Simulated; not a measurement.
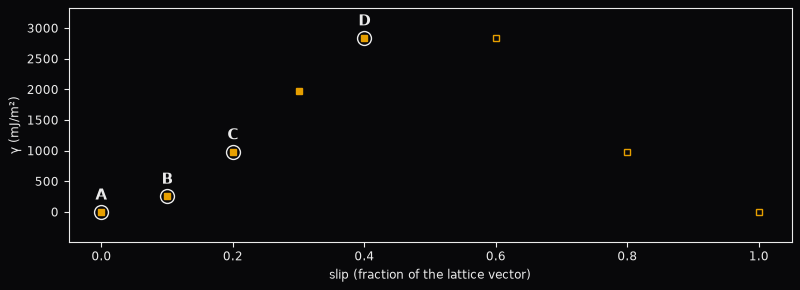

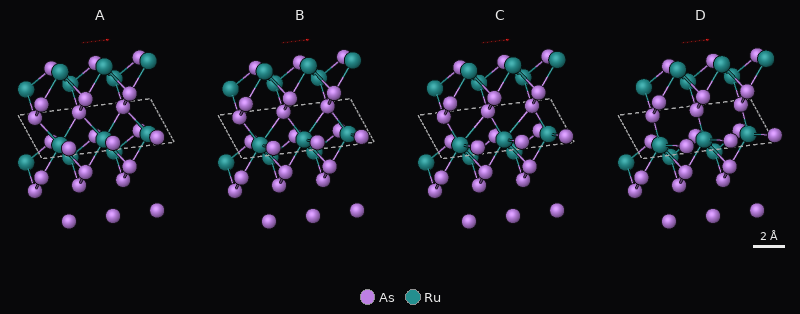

A scan of crystalline As₂Ru (Pnnm): the crystal above a cut along the (1 0 0) plane of the conventional cell (between a plane of Ru below and one of As above, 0.94 Å apart) is slid rigidly by fractions of an in-plane lattice vector 3.01 Å long (a generalised stacking fault). One cut stands in each cell, which starts 11.0 Å high; nothing is relaxed, and the dashed outline marks the cut, the arrow on top the direction of slip. The lettered frames are marked on the plot. Hollow markers are points alike by symmetry, not computed again. A ball-and-stick model of the layers on both sides of the cut, seen obliquely from above.

All numbers below come from DFT PBE, scalar-relativistic, plane waves, PAW. Set-up: plane-wave cutoff 420 eV; k-point mesh 6 × 11 × 3; occupations gaussian; smearing width 0.05 eV; no spin polarisation. Energies (free energies at the smearing named) are counted from the relaxed crystal.

Question: Read off the main features of the energy profile.

Answer: The curve starts and ends at zero, since a full lattice vector restores the crystal. Its highest computed point is 2842 mJ/m² at slip 0.40 and 0.60. The points are too sparse to place its extrema closely. Relaxation across the fault would lower the values. The band gap on the mesh, 0.49 eV in the reference, closes at 0.40.

Time and hardware: 5 of the runs behind this (PBE single point; inputs of 12 atoms) needed 39 s to 2.9 min of wall time each (median 1.7 min), on 2 threads of Arm Neoverse V2. Launch command: `dft run input.yaml --threads 2 --pin off --max-ram 5120MiB --backend cpu --events-out ev --progress --plain --runs-dir out`. The hosts were shared with other jobs. The program was a development build.
